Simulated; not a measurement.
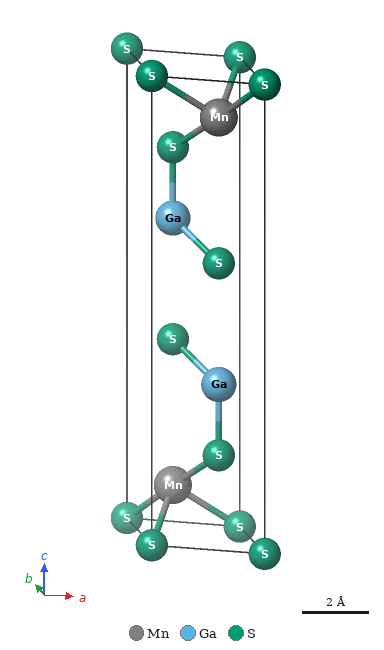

This ball-and-stick model is shown slightly off an axis. Lines trace the edges of the conventional unit cell. Cell: a = 3.62 Å, b = 3.62 Å, c = 14.74 Å, α = 90.00°, β = 90.00°, γ = 120.00°.

The structure was taken from a structure listed in the Materials Project. The crystal was then opened or pressed together across a cut. It was run through an electronic-structure code as a DFT input.

Q: In words:

A: Its composition is Mn2Ga2S5. It takes space group P-3m1 (No. 164) on a primitive hexagonal lattice. Cell content 2 Mn, 2 Ga, 5 S; Z = 1. Mn sits among six S in an octahedral arrangement at about 2.5 Å. Around each Ga lie four S in a distorted tetrahedral arrangement at about 2.2 to 2.3 Å. S takes three kinds of site: 1a with six Mn in an octahedral arrangement at about 2.5 Å; 2d with three Mn and one Ga (about 2.5 Å to Mn, 2.2 Å to Ga); 2d with three Ga in a trigonal pyramidal arrangement at about 2.3 Å. The contacts within bonding distance build Mn2Ga2S5 layers parallel to (001).

Computed with an electronic-structure code, DFT PBE+D3(BJ), scalar-relativistic, plane waves, PAW. Settings: a cutoff energy of 420 eV, k-points about 0.17 Å⁻¹ apart, Gaussian smearing of 0.15 eV, collinear spins.

Q: Which atoms carry magnetic moments in this run, and how do they order?

A: The state reached is ferromagnetic. Sizes: Mn 3.9 μB; net moment 8.9 μB in the run's cell of 9 atoms.

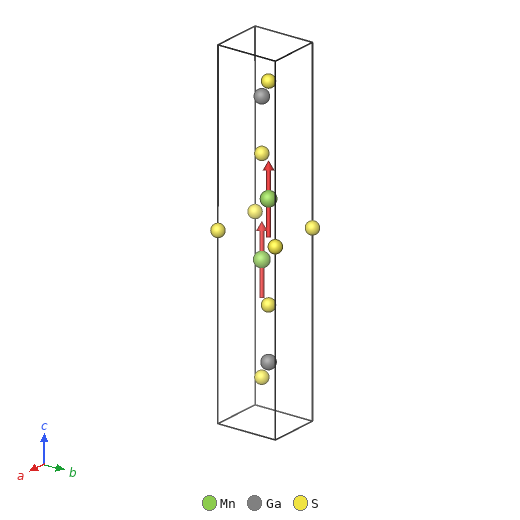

Site moments above 0.25 μB as arrows, small induced ones on non-metal atoms left out (red along the largest or up, blue against, purple across). The run's cell of 9 atoms is drawn, so axes and origin can differ from the first picture.

Q: Does it come out as a metal, or with a gap?

A: No gap: in this calculation bands cross the Fermi level.

Q: Are forces and stress small enough to call this relaxed?

A: No. The largest force is 0.18 eV/Å, on S. The pressure is 0.3 GPa, so the cell would expand. The stress isn't hydrostatic: its largest component is 0.6 GPa in size.

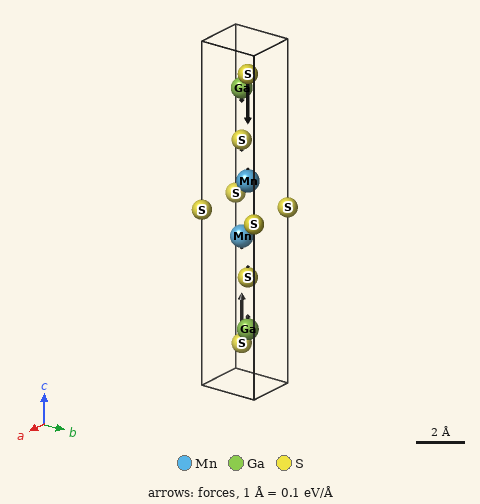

The forces as arrows. The run's cell of 9 atoms is drawn, so axes and origin can differ from the first picture.

Timing: the PBE+D3(BJ) single point behind this (9 atoms in its input) took 67 s of wall time on 2 threads of Arm Neoverse V1, with a peak memory of 0.91 GiB. Launch command: `dft run input.yaml --threads 2 --pin off --max-ram 5120MiB --backend cpu --events-out ev --progress --plain --runs-dir out`. The host was shared with other jobs. The program was a development build.
